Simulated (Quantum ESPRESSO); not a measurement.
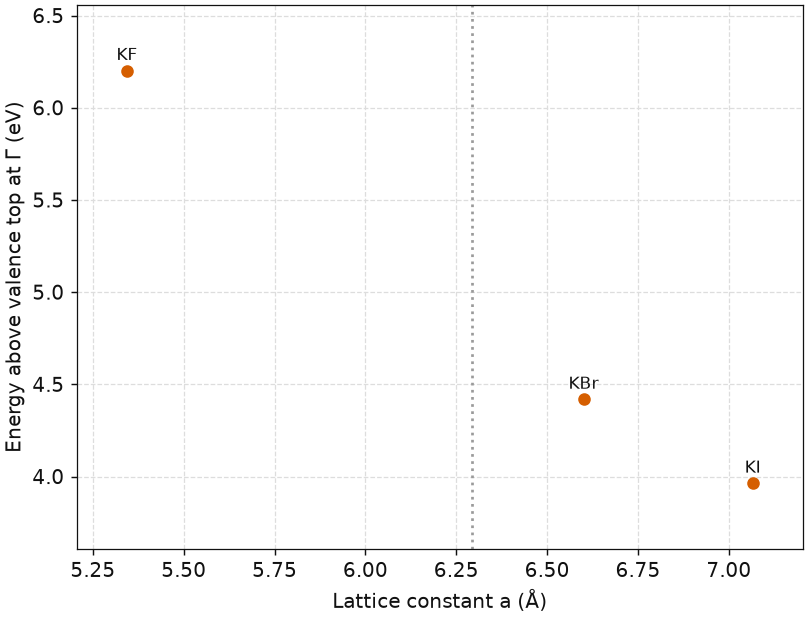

Lowest conduction level at Γ, counted from the valence-band top at Γ, for four rocksalt crystals against the lattice constant, each in its database cell. All by Quantum ESPRESSO with PBE, without spin-orbit coupling, no moments; potentials: SG15 PBE 1.2 (KF, KCl and KBr); PseudoDojo 0.4.1 SR PBE standard (KI).

| compound | a (Å) | k mesh | Γ (eV) |
| --- | --- | --- | --- |
| KF | 5.344 | 6×6×6 | 6.20 |
| KBr | 6.600 | 6×6×6 | 4.42 |
| KI | 7.066 | 7×7×7 | 3.96 |

Question: KCl (a = 6.293 Å, dotted line) is left out. Estimate its value at Γ.

Answer: A straight line through the other values at Γ gives 4.92 eV. The run gives 5.20 eV at Γ, so the line misses by 0.28 eV: a straight line in the lattice constant doesn't capture this level.

Question: How does the value at Γ change from F to I?

Answer: KF 6.20, KCl 5.20, KBr 4.42 and KI 3.96 eV: it falls at each step to the heavier element.

LDA, GGA and most meta-GGA functionals understate gaps. Spin-orbit coupling is left out, which matters for I and Br. KCl: this potential file gives levels or pressures that part from those of other sets. The cells aren't all at rest for this functional, so they lie at different pressures.

Wall times with 2 atoms in the input: PBE single point (3 runs), 5.5 to 7 s each on 4 MPI ranks; PBE band structure, 2.7 min on one thread. They ran on various Arm Neoverse and Intel Xeon processors. The times give a sense of scale, and aren't a controlled comparison. The hosts were shared with other jobs, which can slow a run. Quantum ESPRESSO was version 7.5.
